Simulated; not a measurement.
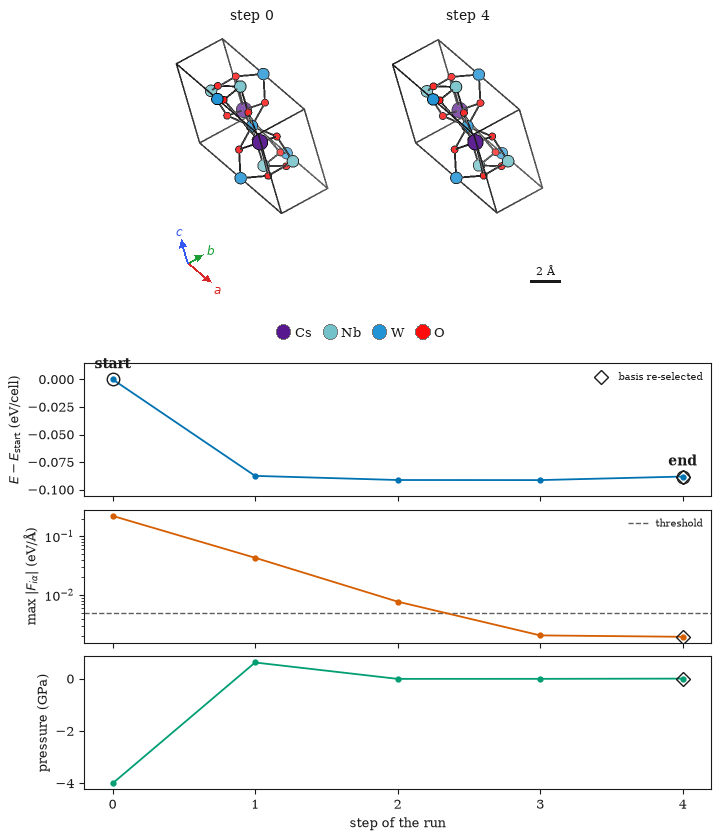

First and last geometry of a relaxation of solid CsNbWO₆ (built on the database structure type), with the history of the run. The picture is a ball-and-stick view of the cell of the calculation, seen slightly off an axis.

Level of theory: DFT, r2SCAN, plane waves, PAW. (plane-wave cutoff 500 eV; k-point mesh 4 × 4 × 4; occupations fermi dirac; smearing width 0.02 eV; no spin polarisation; cell and atoms relaxed; force threshold 0.005 eV/Å)

### Read the history and describe the run.

It converged. The energy falls by 88.1 meV per cell of the calculation in 3 accepted moves (4 points after the start). Largest force component: 0.22 eV/Å at the start, 0.002 eV/Å at the end. The pressure goes from −4.00 to 0.01 GPa. At 1 point the geometry stayed and the basis and grid were re-selected for the new cell (energy shift of 3.2 meV per cell of the calculation at most each time). The largest moves relative to the cell, 0.010 Å, are those of O atoms. By element the largest moves are O 0.010 Å, Cs 0.008 Å. W and Nb stay in place. The drawn cell changes as follows: a = b = c 7.420 → 7.356 Å (−0.9 %); the volume changes by −2.5 %. Among the contacts that change: Cs–O 3.783 → 3.742 Å, Cs–O 3.373 → 3.333 Å, Cs–O 3.753 → 3.717 Å, Cs–O 3.305 → 3.271 Å. The space group stays Imma (No. 74). The run took 63 s on 1 × NVIDIA H100 80GB HBM3 with 4 threads of AMD EPYC 7R13 Processor (Zen 3), with other jobs on the host, peak memory 1.6 GiB.

```
step  E − E(0), meV/atom  largest force component, eV/Å  pressure, GPa  volume, Å³/atom                      note
   0                0.00                         0.2228          -4.00           16.027                          
   1               -4.86                         0.0432           0.62           15.527                          
   2               -5.07                         0.0077           0.00           15.623                          
   3               -5.07                         0.0021           0.00           15.619                          
   4               -4.89                         0.0020           0.01           15.619  same geometry, new basis
```
